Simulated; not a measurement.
**NiSi: one change and its effect**

System: NiSi (Pmmn, 4 atoms in the cell).
Method of the first run: Kohn-Sham DFT of a periodic cell, PBEsol, all-electron LAPW, scalar-relativistic, spin-polarised.

The structure derives from a Materials Project entry. Text and figures count atoms from 1; the logs count them from 0 in places.

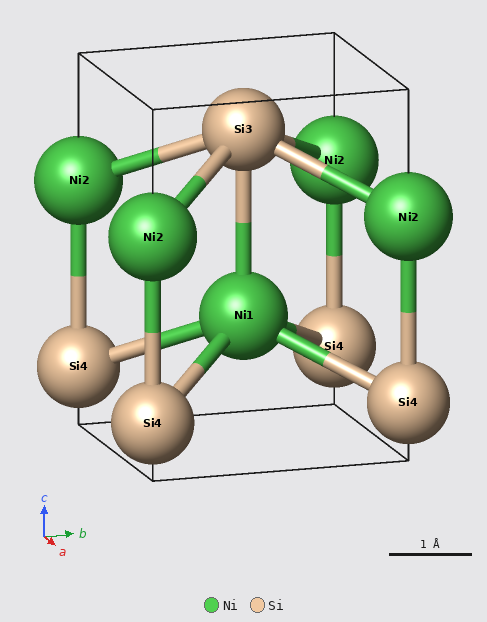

Fig. 1: The starting structure (ball-and-stick view of the cell of the calculation, seen slightly off an axis; atoms are numbered from 1 in the order of the input). Near neighbours in the crystal (not all of them lie inside the picture): Ni has 6 Si at 2.34 to 2.37 Å; Si has 6 Ni at 2.34 to 2.37 Å.

## The input, the first run
```yaml
crystal:
  lattice:
    - [2.94277066, 0.0, 0.0]
    - [0.0, 3.28032554, 0.0]
    - [0.0, 0.0, 4.67744676]
  atoms:
    - { symbol: Ni, position: [0.5, 0.5, 0.34249559], spin: 1.0 }
    - { symbol: Ni, position: [0.0, 0.0, 0.65750441], spin: 1.0 }
    - { symbol: Si, position: [0.5, 0.5, 0.84314316] }
    - { symbol: Si, position: [0.0, 0.0, 0.15685684] }
kpoints:
  mp_grid: { grid: [7, 6, 5] }
scf:
  occupations: { method: fermi_dirac, width: 0.05 }
hamiltonian:
  xc: pbesol
  pseudopotentials: { kind: all_electron, lapw: { basis_error: 0.002 } }
magnetization:
  spin_polarized: true
output:
  forces: true
  stress: true
relax:
  f_tol: 0.02
  max_steps: 60
  cell: {}
```

Command:
```bash
dft run input.yaml --threads 4 --pin off --max-ram 12288MiB --backend cpu --events-out ev --progress --plain --runs-dir out
```

Hardware: 4 threads of AMD EPYC (Zen 3), 192 GiB of memory available, shared host.

## Output, shortened to warnings, some set-up lines, iterations and results (the first run)
```
WARN: the starting moments were not kept: the SCF closed with an absolute magnetisation of 2.7e-7 μB, where they sum to 2 μB in size (2 sites). That is at most 0.1 of that sum. Measured as dr2_m measures the in/out step, that magnetisation stands 1.6e-15 eV from none, at or under the dr2_threshold of 1.0e-7 eV: it is no larger than a step whose dr2_m would equal this threshold. The system may …
Basis set: ecut = 292.579264650929 eV, 505 PW (Γ), exchange–correlation at level 2
Symmetry: 8 space group operations
k-points: 48 of 210
Initial density: superposition of atomic densities (chi_scale 0.1, normalization cell)
[...]
SCF iter   1: F=—  HF=-98453.932557 eV  |F-HF|=—  |Δ(HF+E_count)|=         —  Δρ=3.90e-2 (↑2.27e-2 ↓3.90e-2)  dr2=1.13e0  dr2_m=2.57e-1  M=0.391 μB ∫|m|=0.904 μB  β_m=0.30  …
SCF iter   2: F=—  HF=-98454.107411 eV  |F-HF|=—  |Δ(HF+E_count)|=   1.75e-1  Δρ=2.76e-2 (↑1.79e-2 ↓2.76e-2)  dr2=4.84e-1  dr2_m=1.44e-1  M=0.361 μB ∫|m|=0.775 μB  β_m=0.62  …
SCF iter   3: F=—  HF=-98454.982764 eV  |F-HF|=—  |Δ(HF+E_count)|=   8.75e-1  Δρ=2.15e-2 (↑1.07e-2 ↓2.15e-2)  dr2=8.19e-1  dr2_m=2.03e-2  M=0.135 μB ∫|m|=0.371 μB  β_m=0.48  …
SCF iter   4: F=—  HF=-98454.336783 eV  |F-HF|=—  |Δ(HF+E_count)|=   6.46e-1  Δρ=3.03e-3 (↑3.03e-3 ↓1.78e-3)  dr2=2.30e-3  dr2_m=1.19e-3  M=0.036 μB ∫|m|=0.180 μB  β_m=0.74  …
SCF iter   5: F=—  HF=-98454.354893 eV  |F-HF|=—  |Δ(HF+E_count)|=         —  Δρ=2.31e-3 (↑1.76e-3 ↓2.31e-3)  dr2=1.43e-3  dr2_m=1.40e-3  M=-0.006 μB ∫|m|=0.019 μB  β_m=0.74  …
[... 64 lines ...]
SCF iter   1: F=—  HF=-98454.357924 eV  |F-HF|=—  |Δ(HF+E_count)|=         —  Δρ=4.98e-6 (↑4.98e-6 ↓4.98e-6)  dr2=2.57e-9  dr2_m=4.83e-20  M=-0.000 μB ∫|m|=0.000 μB  β_m=0.65 …
SCF iter   2: F=—  HF=-98454.357924 eV  |F-HF|=—  |Δ(HF+E_count)|=   7.92e-9  Δρ=1.76e-6 (↑1.76e-6 ↓1.76e-6)  dr2=5.73e-10  dr2_m=1.62e-20  M=0.000 μB ∫|m|=0.000 μB  β_m=0.55 …
SCF iter   3: F=-98454.357924 eV  HF=-98454.357924 eV  |F-HF|=2.36e-9  |Δ(HF+E_count)|=   1.08e-9  Δρ=8.69e-7 (↑8.69e-7 ↓8.69e-7)  dr2=8.75e-10  dr2_m=5.02e-21  M=0.000 μB …
SCF 8 converged in 3 iterations: F = -98454.357924 eV  dr2 = 8.75e-10
relax step   8: F+E_penalty+E_count = -98454.35792390 eV  Δ(F+E_penalty+E_count) = -4.133e-5 eV  max|allowed force component| = 6.351e-4 eV/Å  Δτ_max = 0.0000 Å  P = +0.003 …
basis re-selected at this cell: Δ(F+E_penalty+E_count) = -4.133e-5 eV, ΔP = -0.000 GPa vs the last step (what re-selecting the basis moved, after the strain that the cell walked since its last selection, with what the two solves' SCF thresholds leave and, on support functions, any second-order …
SCF converged after 3 iterations
Magnetization: 0.0000 μB (30.0000 up, 30.0000 down)
Absolute magnetization: 0.0000 μB (∫|ρ↑−ρ↓|)
Spin contamination: 0.0000 ħ² per cell (⟨S²⟩ above its minimum at these occupations)
Per-site moments (μB) at R_I (Å): [(3.778310997404333e-12, 1.2330414910445293), (3.778310997404333e-12, 1.2330414910445293), (2.9345414986892138e-12, 1.0301613681745998), (2.9345414986892138e-12, 1.0301613681745998)]
Free energy (F): -98454.357924 eV
Harris-Foulkes:  -98454.357924 eV  (|F-HF|=2.36e-9)
Internal energy: -98454.351761 eV  (E = F + TS)
E sigma→0 (E₀):  -98454.354843 eV
Entropy (-TS):   -0.006163 eV (-1.541 meV/atom)
Fermi energy:    17.500207 eV
--- Per-component energies (eV) ---
  E_band       = -1884.651596
  E_kinetic    = 99809.357628
  E_xc         = -4503.346275
  E_electrostatic = -193760.363114  (all electrons and nuclei)
  E_smearing   = -0.006163  (= −TS)
  E_closure    = 0.000000  (closes the sum)
  E_atoms      = -98425.112633  (free atoms, spherical and without spin; not in F)
  Σ components = -98454.357924   (vs F -98454.357924, Δ=0.00e0)
  Basis errors (estimates in eV, not in F): energy 6.8e-4 per atom: plane waves 6.1e-4 (3.3e-4 summed), levels above the bands 1.7e-44, relativity 1.7e-8, radial functions 7.8e-5, core shells 3.1e-10; eigenvalues (radial functions only) 1.3e-6; not estimated: angular momenta, meshes, grids; target …
--- Forces (eV/Å), atoms counted from 1 ---
  atom   1  Ni     0.00000000     0.00000000    -0.00016768
  atom   2  Ni     0.00000000     0.00000000     0.00016768
  atom   3  Si     0.00000000     0.00000000     0.00063515
  atom   4  Si     0.00000000     0.00000000    -0.00063515
  max |Σ_I F_I| component: 1.08e-19 eV/Å
--- Stress (GPa, compression-positive) ---
       -0.005339       0.000000       0.000000
        0.000000       0.010168       0.000000
        0.000000       0.000000       0.002677
  P = ⅓ Tr σ = 0.0025 GPa (0.025 kbar)
--- Relaxed structure (7 steps of the walk, 7 accepted, 1 SCFs on fresh bases) ---
[...]
```

The input of the second run differs as follows (lines with − go, lines with + come):
```diff
-  xc: pbesol
+  xc: pbe
```

Predict how the results change.

The total energies belong to different methods, so their difference says nothing on which is more stable or more accurate. The volume per atom goes from 11.25 to 11.73 Å³. The functional changes from PBEsol to PBE. The SCF takes 85 iterations over all geometry steps against 58.

## Output, shortened to warnings, some set-up lines, iterations and results (the second run)
```
WARN: the starting moments were not kept: the SCF closed with an absolute magnetisation of 4.1e-7 μB, where they sum to 2 μB in size (2 sites). That is at most 0.1 of that sum. Measured as dr2_m measures the in/out step, that magnetisation stands 4.2e-15 eV from none, at or under the dr2_threshold of 1.0e-7 eV: it is no larger than a step whose dr2_m would equal this threshold. The system may …
Basis set: ecut = 292.4300141169762 eV, 505 PW (Γ), exchange–correlation at level 2
Symmetry: 8 space group operations
k-points: 48 of 210
Initial density: superposition of atomic densities (chi_scale 0.1, normalization cell)
[...]
SCF iter   1: F=—  HF=-98551.562683 eV  |F-HF|=—  |Δ(HF+E_count)|=         —  Δρ=3.88e-2 (↑2.27e-2 ↓3.88e-2)  dr2=1.10e0  dr2_m=2.55e-1  M=0.392 μB ∫|m|=0.914 μB  β_m=0.30  …
SCF iter   2: F=—  HF=-98551.768565 eV  |F-HF|=—  |Δ(HF+E_count)|=   2.06e-1  Δρ=2.73e-2 (↑1.79e-2 ↓2.73e-2)  dr2=4.60e-1  dr2_m=1.43e-1  M=0.361 μB ∫|m|=0.786 μB  β_m=0.61  …
SCF iter   3: F=—  HF=-98552.611473 eV  |F-HF|=—  |Δ(HF+E_count)|=   8.43e-1  Δρ=2.16e-2 (↑1.04e-2 ↓2.16e-2)  dr2=8.00e-1  dr2_m=2.20e-2  M=0.144 μB ∫|m|=0.394 μB  β_m=0.48  …
SCF iter   4: F=—  HF=-98552.015005 eV  |F-HF|=—  |Δ(HF+E_count)|=   5.96e-1  Δρ=3.05e-3 (↑3.05e-3 ↓1.79e-3)  dr2=2.40e-3  dr2_m=1.21e-3  M=0.037 μB ∫|m|=0.187 μB  β_m=0.74  …
SCF iter   5: F=—  HF=-98552.035419 eV  |F-HF|=—  |Δ(HF+E_count)|=         —  Δρ=2.22e-3 (↑1.73e-3 ↓2.22e-3)  dr2=1.21e-3  dr2_m=1.33e-3  M=-0.005 μB ∫|m|=0.022 μB  β_m=0.74  …
[... 99 lines ...]
SCF iter   1: F=—  HF=-98552.094461 eV  |F-HF|=—  |Δ(HF+E_count)|=         —  Δρ=1.01e-5 (↑1.01e-5 ↓1.01e-5)  dr2=2.31e-8  dr2_m=1.21e-19  M=0.000 μB ∫|m|=0.000 μB  β_m=0.65  …
SCF iter   2: F=—  HF=-98552.094461 eV  |F-HF|=—  |Δ(HF+E_count)|=   5.03e-7  Δρ=3.68e-6 (↑3.68e-6 ↓3.68e-6)  dr2=7.42e-9  dr2_m=4.80e-20  M=0.000 μB ∫|m|=0.000 μB  β_m=0.49  …
SCF iter   3: F=-98552.094461 eV  HF=-98552.094461 eV  |F-HF|=2.36e-8  |Δ(HF+E_count)|=   4.75e-8  Δρ=2.17e-6 (↑2.17e-6 ↓2.17e-6)  dr2=1.31e-9  dr2_m=1.55e-19  M=0.000 μB …
SCF 12 converged in 3 iterations: F = -98552.094461 eV  dr2 = 1.31e-9
relax step  12: F+E_penalty+E_count = -98552.09446134 eV  Δ(F+E_penalty+E_count) = -6.910e-4 eV  max|allowed force component| = 1.773e-3 eV/Å  Δτ_max = 0.0000 Å  P = -0.002 …
basis re-selected at this cell: Δ(F+E_penalty+E_count) = -6.910e-4 eV, ΔP = -0.004 GPa vs the last step (what re-selecting the basis moved, after the strain that the cell walked since its last selection, with what the two solves' SCF thresholds leave and, on support functions, any second-order …
SCF converged after 3 iterations
Magnetization: 0.0000 μB (30.0000 up, 30.0000 down)
Absolute magnetization: 0.0000 μB (∫|ρ↑−ρ↓|)
Spin contamination: 0.0000 ħ² per cell (⟨S²⟩ above its minimum at these occupations)
Per-site moments (μB) at R_I (Å): [(1.5941026276777848e-11, 1.2503726823088532), (1.5941026276777848e-11, 1.2503726823088532), (-1.999396204155346e-10, 1.0442484200143551), (-1.999396204155346e-10, 1.0442484200143551)]
Free energy (F): -98552.094461 eV
Harris-Foulkes:  -98552.094461 eV  (|F-HF|=2.36e-8)
Internal energy: -98552.086964 eV  (E = F + TS)
E sigma→0 (E₀):  -98552.090713 eV
Entropy (-TS):   -0.007497 eV (-1.874 meV/atom)
Fermi energy:    16.617354 eV
--- Per-component energies (eV) ---
  E_band       = -1932.060420
  E_kinetic    = 99920.721836
  E_xc         = -4602.249791
  E_electrostatic = -193870.559009  (all electrons and nuclei)
  E_smearing   = -0.007497  (= −TS)
  E_closure    = 0.000000  (closes the sum)
  E_atoms      = -98525.225573  (free atoms, spherical and without spin; not in F)
  Σ components = -98552.094461   (vs F -98552.094461, Δ=0.00e0)
  Basis errors (estimates in eV, not in F): energy 6.6e-4 per atom: plane waves 5.7e-4 (3.1e-4 summed), levels above the bands 1.4e-42, relativity 1.8e-8, radial functions 8.8e-5, core shells 3.3e-10; eigenvalues (radial functions only) 1.4e-6; not estimated: angular momenta, meshes, grids; target …
--- Forces (eV/Å), atoms counted from 1 ---
  atom   1  Ni     0.00000000     0.00000000    -0.00177272
  atom   2  Ni    -0.00000000    -0.00000000     0.00177272
  atom   3  Si    -0.00000000    -0.00000000     0.00032082
  atom   4  Si     0.00000000     0.00000000    -0.00032082
  max |Σ_I F_I| component: 0.00e0 eV/Å
--- Stress (GPa, compression-positive) ---
        0.038281       0.000000       0.000000
[...]
```

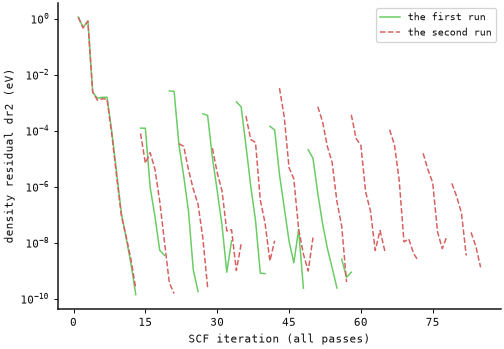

Fig. 2: Convergence of the two runs: density residual dr2 against the SCF iteration. A break in a curve parts two SCF passes. The first run takes 58 iterations in all, and the second run takes 85.

## The two runs side by side

| quantity | the first run | the second run |
| --- | --- | --- |
| outcome | converged | converged |
| free energy per atom (eV) | −24613.5895 | −24638.0236 |
| energy per atom, smearing taken to zero (eV) | −24613.5887 | −24638.0227 |
| net moment of the cell (μB) | 0.00 | 0.00 |
| absolute moment of the cell (μB) | 0.00 | 0.00 |
| pressure (GPa) | 0.00 | 0.00 |
| volume per atom (Å³) | 11.25 | 11.73 |
| largest force (eV/Å) | 0.001 | 0.002 |
| SCF iterations | 58 | 85 |
| irreducible k-points | 48 | 48 |
| wall time (shared host) | 89 s | 2 min |

For both runs: Warnings: starting moments were lost or changed. Points of doubt noted for this run: coarse mesh for a metal.
